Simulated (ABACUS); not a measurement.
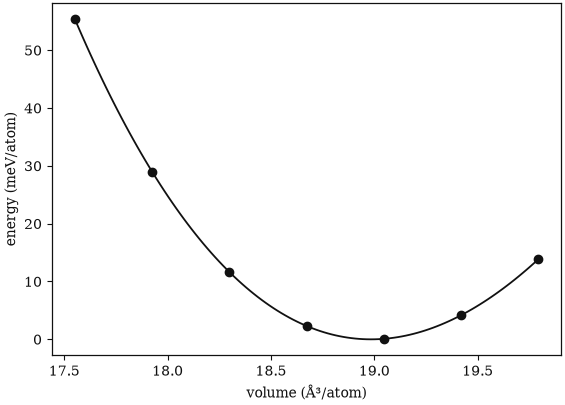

The picture above shows the energy against volume for PtS, space group P4_2/mmc (No. 131).

Structure:
```
CELL_PARAMETERS angstrom
3.49446 0.00000 0.00000
0.00000 3.49446 0.00000
0.00000 0.00000 6.11629
ATOMIC_POSITIONS crystal
Pt 0.00000 0.50000 0.00000
Pt 0.50000 0.00000 0.50000
S 0.00000 0.00000 0.25000
S 0.00000 0.00000 0.75000
```

Method: DFT in plane waves or numerical atomic orbitals with pseudopotentials, no spin polarisation; energies at scaled volumes of the given cell, shape and fractions fixed, counted from the fit's minimum, third-order Birch-Murnaghan fit (ABACUS 3.10.1). Level: PBE.

- k mesh: 8×8×5
- occupations: Fermi–Dirac
- smearing width: 0.05 eV
- potentials: PseudoDojo NC SR 0.4.1 PBE standard
- wave cutoff: 1143 eV
- density cutoff: 4572 eV
- program settings: basis pw

From this curve and the settings, what does the calculation give for the pressure at the same points?

The pressure falls from 13.38 GPa at volume 17.55 Å³/atom to −5.26 GPa at 19.79 Å³/atom, and changes sign near 18.99 Å³/atom.

```tsv
volume (Å³/atom)	pressure (GPa)
17.55	13.38
17.93	9.29
18.30	5.65
18.67	2.40
19.05	-0.46
19.42	-3.00
19.79	-5.26
```

Note: spin-orbit coupling left out, heavy elements; the atomic fractions, and in a volume scan the shape, are frozen while scaling, which makes layered, chain and framework solids too stiff.

Cost: 8 timed runs behind this (PBE equation of state; inputs of 4 atoms) took 54 s to 7 min of wall time each (median 60 s), on 4 MPI ranks of Intel Xeon Platinum 8259CL (Skylake/Cascade Lake). Launch command: `OMP_NUM_THREADS=1 mpirun -np 4 abacus > log`. The hosts were shared with other jobs.
